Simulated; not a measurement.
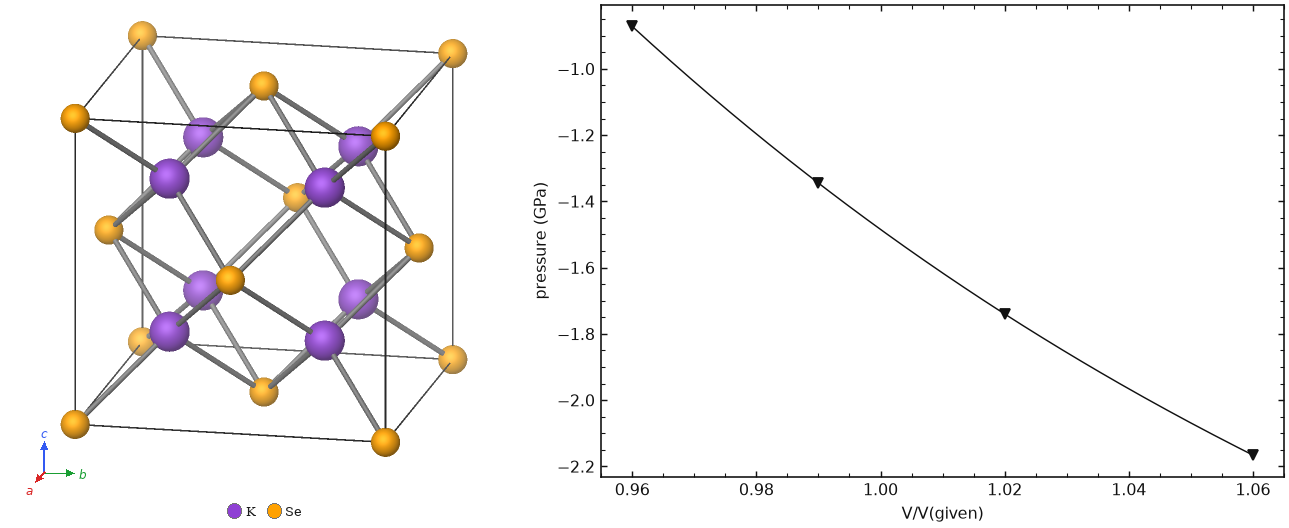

Computed with an electronic-structure code: periodic Kohn-Sham DFT of a crystal at fixed atoms, scaled to the stated factor times the given cell; pressure positive in compression. Level: LDA.

method frozen-core PAW; relativity scalar; k mesh 6×6×6; occupations Fermi–Dirac; smearing width 0.03 eV; wave cutoff 420 eV; PAW set soft_2.

Cell as given: a = 5.428 Å, b = 5.428 Å, c = 5.428 Å, α = 60.00°, β = 60.00°, γ = 60.00°; 3 atoms.

Pressure against V/V(given) for K₂Se, space group Fm-3m (No. 225). The conventional cell is drawn beside the plot.

V(given) is 37.69 Å³/atom.

The pressure falls from −0.872 GPa at V/V(given) 0.96 to −2.166 GPa at 1.06.

Note: PAW files made with PBE; the volumes run don't bracket the minimum of the energy, so any equilibrium value is extrapolated.

Cost: 4 timed runs behind this (inputs of 3 atoms) took 3.2 to 4.2 s of wall time each, on one thread of Arm Neoverse V1. The hosts were shared, and the program was a development build.
